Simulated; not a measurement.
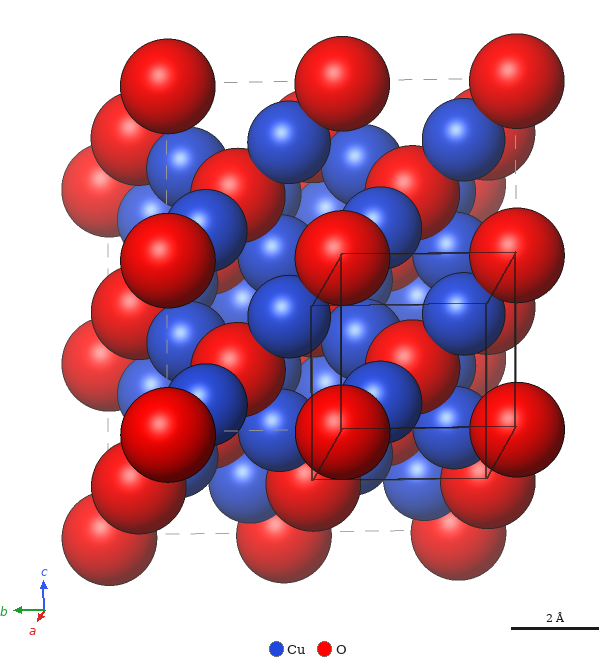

Figure: space-filling view from a general direction. The unit cell (solid box) is repeated to 2×2×2 cells.

Describe the arrangement of the atoms.

The compound is Cu2O. All rotations and mirrors are lost; the group is P1. It is a distorted form of a primitive cubic structure, space group Pn-3m (No. 224) within 0.60 Å: cuprite (Cu₂O) type. One cell contains 4 Cu, 2 O, 6 atoms in all. Cu is coordinated by two O at about 1.7 to 1.9 Å. Each O has four Cu in a distorted tetrahedral arrangement at about 1.7 to 1.9 Å. Some metal-metal contacts may not be counted.

The starting point was a structure as deposited in the Crystallography Open Database. The cell was then strained or its atoms displaced on purpose. The program was used for an electronic-structure calculation on it.

At this level of theory the run's own cell isn't at rest (compressed, at 10 GPa and force components up to 1.9 eV/Å), so its distances can differ from those at equilibrium, the more so the softer the solid.

The PBEsol single point behind this (6 atoms in its input) took 85 s (wall time) on one thread of virtual AMD Turin (Zen 5), with a peak memory of 0.88 GiB. The host was shared, so the time is rough. The program was a development build.
